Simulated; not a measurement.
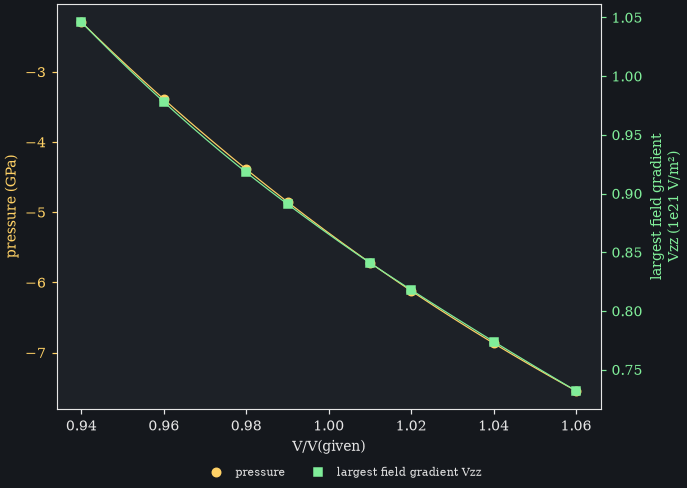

The figure shows the pressure and largest field gradient Vzz against V/V(given) for Sc, space group P6_3/mmc (No. 194).

Cell as given: a = 3.309 Å, b = 3.309 Å, c = 5.268 Å, α = 90.00°, β = 90.00°, γ = 120.00°; 2 atoms.

How it was computed, with an electronic-structure code: periodic Kohn-Sham DFT of a crystal at fixed atoms, scaled to the stated factor times the given cell; pressure positive in compression. Level: LDA.

| setting | value |
| --- | --- |
| method | frozen-core PAW |
| relativity | scalar |
| k mesh | 13×13×7 |
| occupations | Fermi–Dirac |
| smearing width | 0.03 eV |
| wave cutoff | 420 eV |
| PAW set | soft_2 |

V(given) is 24.97 Å³/atom.

> What does the pressure do across the range?

It falls from −2.292 GPa at V/V(given) 0.94 to −7.544 GPa at 1.06.

> Read off the course of the largest field gradient Vzz.

It falls from 1.046 1e21 V/m² at V/V(given) 0.94 to 0.732 1e21 V/m² at 1.06.

Caveats: PAW files made with PBE; no gap: field gradients move with the k mesh; the volumes run don't bracket the minimum of the energy, so any equilibrium value is extrapolated; shape and atomic fractions are frozen while scaling, which makes layered, chain and framework solids too stiff.

Time and hardware: 8 timed runs behind this (inputs of 2 atoms) took 1.9 to 2.4 s of wall time each (median 1.9 s), on one thread of Intel Xeon 6975P-C (Granite Rapids). Launch command: `dft run input.yaml --threads 1 --pin off --max-ram 3072MiB --backend cpu --events-out ev --progress --plain --runs-dir out`. The hosts were shared, so the times are rough. The program was a development build.
